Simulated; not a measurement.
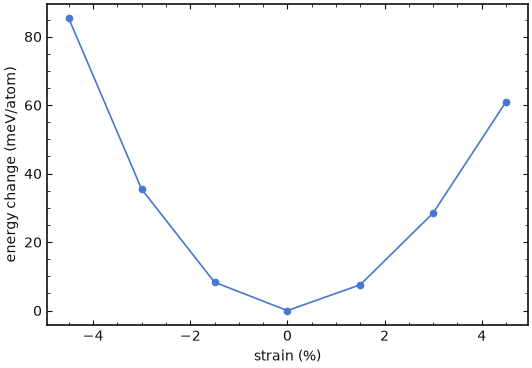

Caption: Energy change against strain for MoSe₂, space group P6_3/mmc (No. 194).

The energy rises on both sides of the starting structure, which is therefore the lowest of these points. The energy change is 85.31 meV/atom at strain −4.5 % and 61.00 meV/atom at 4.5 %; the lowest computed point is at strain 0.0 % (0.00 meV/atom), and no other minimum shows.

Method: energy, stress and cell of a relaxed crystal along a series of strains, atoms and what the cell freedom names relaxed within the symmetry; plane waves with PAW datasets, Γ-centred k mesh; energies extrapolated to zero smearing. Level: PBE with D3(BJ), no spin polarisation.

wave cutoff 420 eV; k mesh 9×9×2; occupations Gaussian; smearing width 0.02 eV; strain kind isotropic; cell freedom cell held, all vectors scaled.

Cell as given: a = 3.277 Å, b = 3.277 Å, c = 12.738 Å, α = 90.00°, β = 90.00°, γ = 120.00°; 6 atoms.

Limits of the calculation: a crossing between the sampled k points may be missed; odd k mesh can miss points on the zone edge.

Wall-clock times with 6 atoms in the input: PBE+D3(BJ) single point, 12 s; PBE+D3(BJ) relaxation (6 runs), 37 to 48 s each. They ran on one thread of Intel Xeon Platinum 8259CL (Skylake/Cascade Lake). The times give a sense of scale, and aren't a controlled comparison. The hosts were shared, so the times are rough. The program was a development build.
